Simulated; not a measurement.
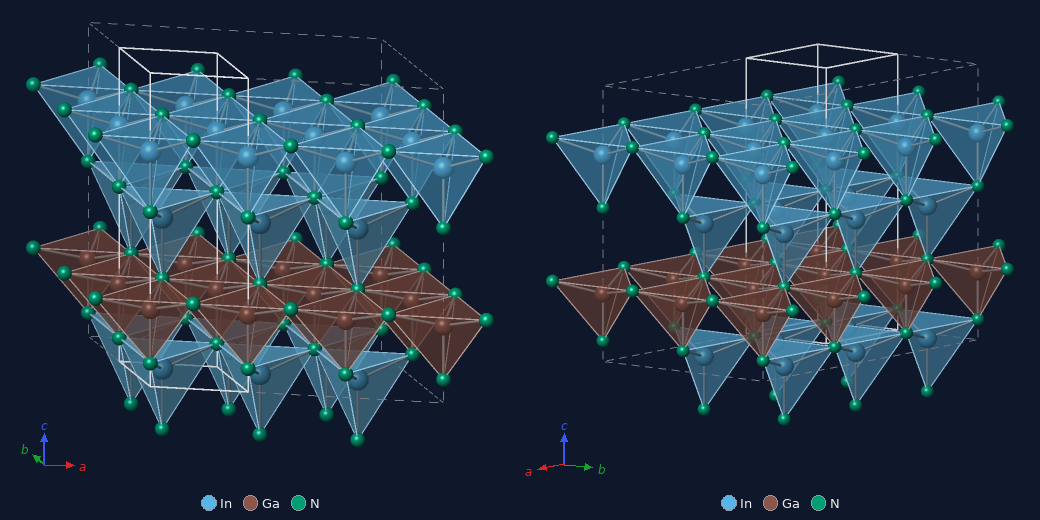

Polyhedra are drawn about Ga and In (bonds: Ga–N below 2.4 Å and In–N below 2.5 Å); other atoms are plain spheres. Two views of the same piece.

The compound is In₃GaN₄ (space group P3m1, No. 156), taken as the geometry relaxed with DFT PBE, scalar-relativistic, plane waves, PAW.

Question: What figure surrounds each Ga or In atom, and what does it share with the other drawn polyhedra?

Answer: Ga: GaN4 tetrahedron, sharing corners with twelve neighbours; In: InN4 tetrahedron, sharing corners with twelve neighbours.

Question: What is the connectivity of the polyhedra: isolated, groups, chains, layers or framework?

Answer: They form a three-dimensional framework of corner-sharing tetrahedra.

Question: How far apart are the centres of linked polyhedra?

Answer: Centre to centre across a shared corner: 3.37 to 3.57 Å.

Cost: a run of the PBE cell relaxation behind this (8 atoms in its input) needed 75 s on 2 threads of Arm Neoverse V1, with a peak memory of 0.58 GiB. The host was shared, so the time is rough. The program was a development build.
